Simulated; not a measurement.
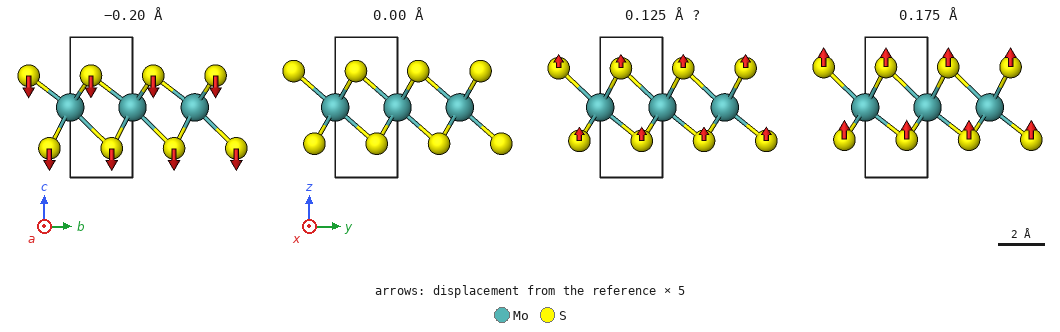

Crystalline MoS2 (P-3m1): the whole S sublattice is shifted rigidly, along Cartesian [0 0 1], all else fixed. The picture is a ball-and-stick view of the cell of the calculation, repeated 3 × 2 × 1 with one cell outlined, seen along the a axis. Red arrows: displacements from the reference.

Level of theory: DFT PBEsol, scalar-relativistic, plane waves, PAW. (plane-wave cutoff 420 eV; k-point mesh 18 × 18 × 8; occupations gaussian; smearing width 0.15 eV; no spin polarisation). Energies (free energies at the smearing named) are counted from the relaxed crystal.

```json
{"displacement (Å)": "−0.200", "ΔE (meV/cell)": "439"}
{"displacement (Å)": "−0.100", "ΔE (meV/cell)": "112"}
{"displacement (Å)": "0.000", "ΔE (meV/cell)": "0"}
{"displacement (Å)": "0.025", "ΔE (meV/cell)": "7"}
{"displacement (Å)": "0.050", "ΔE (meV/cell)": "28"}
{"displacement (Å)": "0.075", "ΔE (meV/cell)": "63"}
{"displacement (Å)": "0.125", "ΔE (meV/cell)": "?"}
{"displacement (Å)": "0.150", "ΔE (meV/cell)": "249"}
{"displacement (Å)": "0.175", "ΔE (meV/cell)": "338"}
```

Fill in the missing row.

Answer. A straight line between the two neighbours gives 187 meV/cell. A cubic through the four nearest rows (0.050, 0.075, 0.150, 0.175) gives, with Lagrange weights, (−0.2000)(28) + (0.5000)(63) + (1.0000)(249) + (−0.3000)(338) = 174 meV/cell. The calculation gives 174 meV/cell, so the cubic is right to the digits shown and the straight line 13 meV/cell too high, as the curve bends upwards here.

The whole profile:

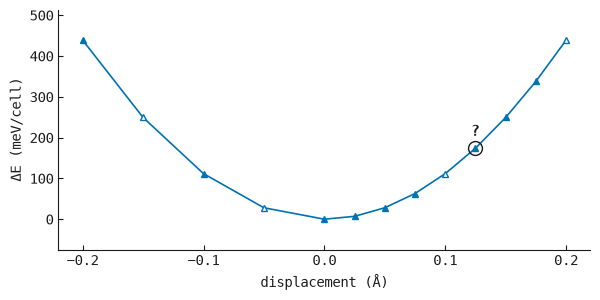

Limits of the set-up: without a dispersion correction the spacing of layers or molecules that only dispersion holds together is unreliable.

Time and hardware: 9 of the runs behind this (PBEsol single point; inputs of 3 atoms) needed 12 to 22 s of wall time each (median 21 s), on one thread of Arm Neoverse V1. Launch command: `dft run input.yaml --threads 1 --pin off --max-ram 2560MiB --backend cpu --events-out ev --progress --plain --runs-dir out`. The hosts were shared, and the program was a development build.
